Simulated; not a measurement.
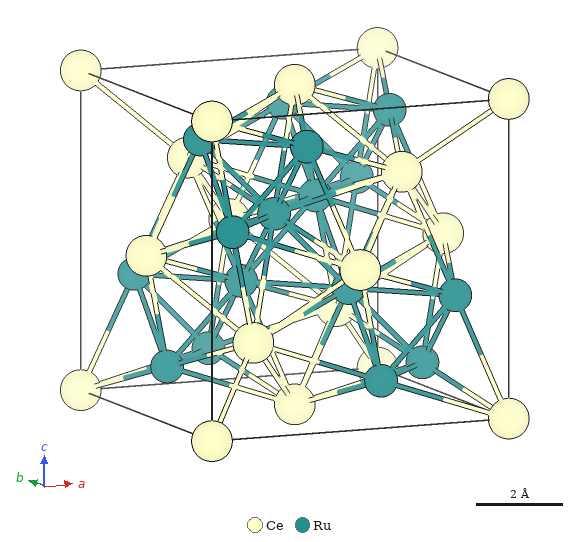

Ball-and-stick drawing of the structure, looking slightly off an axis. The conventional unit cell is outlined; an atom on or near a face, edge or corner is repeated at each equivalent position.

Lattice parameters: a = 7.57 Å, b = 7.57 Å, c = 7.57 Å, α = 90.00°, β = 90.00°, γ = 90.00°.

Pairs joined by sticks: Ce–Ce up to 3.59 Å, Ce–Ru up to 3.52 Å, Ru–Ru up to 3.00 Å (cut-off distances).

The composition is CeRu2.

To which lattice type does it belong?

Answer. Face-centred cubic.

Which of the 230 space groups is it?

Answer. Fd-3m (No. 227), with Ce on 8a and Ru on 16d.

Which textbook structure type do you recognise?

Answer. Cubic Laves phase (C15, MgCu₂ type).

To which atoms is each Ru bonded?

Answer. Each Ru has six Ce and six Ru (about 3.1 Å to Ce, 2.7 Å to Ru).

What is the topology of the bonding, in broad terms?

Answer. The bonds build a three-dimensional framework.

Provenance: a structure as deposited in the Crystallography Open Database, scaled to 98.8 % of the listed volume; not relaxed. It was run through an electronic-structure code as a DFT input.

Time and hardware: the run behind this (6 atoms in its input) needed 28 s of wall time on one thread (processor not recorded). The program was a development build.
